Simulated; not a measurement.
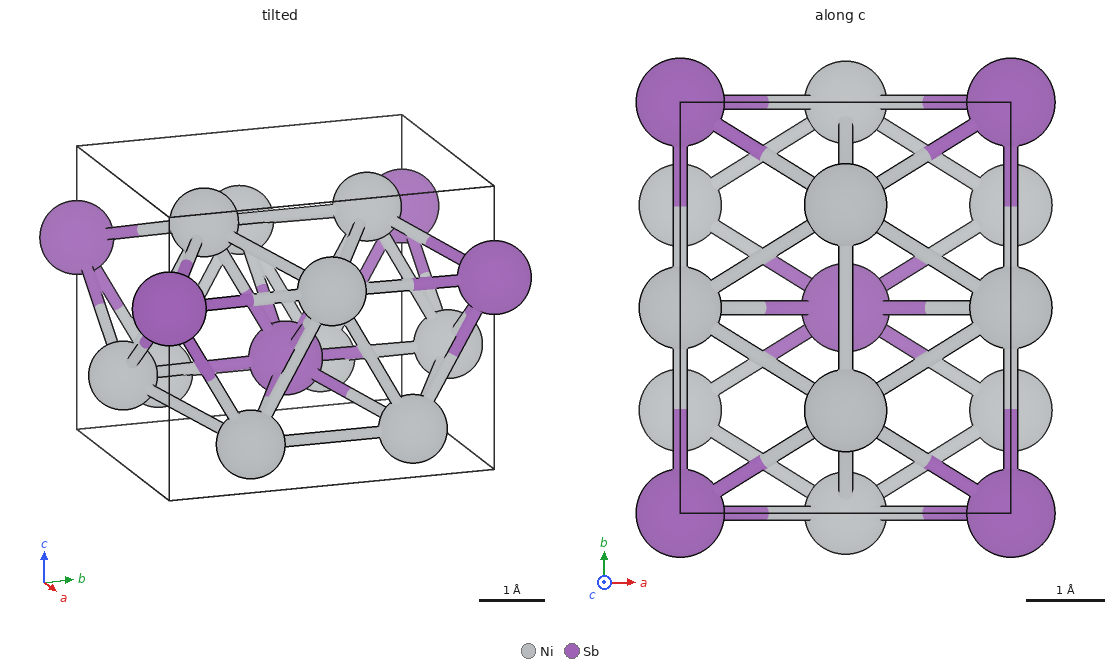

View slightly off an axis and along the c axis, drawn as a ball-and-stick model. The conventional unit cell is outlined; an atom on or near a face, edge or corner is repeated at each equivalent position.

The cell is given by a = 4.287 Å, b = 5.327 Å, c = 4.550 Å, α = 90.00°, β = 90.00°, γ = 90.00°.

Contacts drawn as bonds: Ni–Ni up to 2.97 Å, Ni–Sb up to 3.29 Å (cut-off distances).

The composition is Ni₃Sb.

Question: Give the space group.

Answer: Pmmn (No. 59), with Ni on 4e, Ni on 2b and Sb on 2a.

Question: How do the bonded atoms link up through the crystal?

Answer: The bonds build a three-dimensional framework.

The structure was taken from a structure as deposited in the Crystallography Open Database. The picture shows the end point of a geometry optimisation with DFT PBE, scalar-relativistic, plane waves, PAW.

Run time: the PBE cell relaxation behind this (8 atoms in its input) took 2.4 min on 4 threads of Arm Neoverse V2, with a peak memory of 1.2 GiB. The host was shared, so the time is rough. The program was a development build.
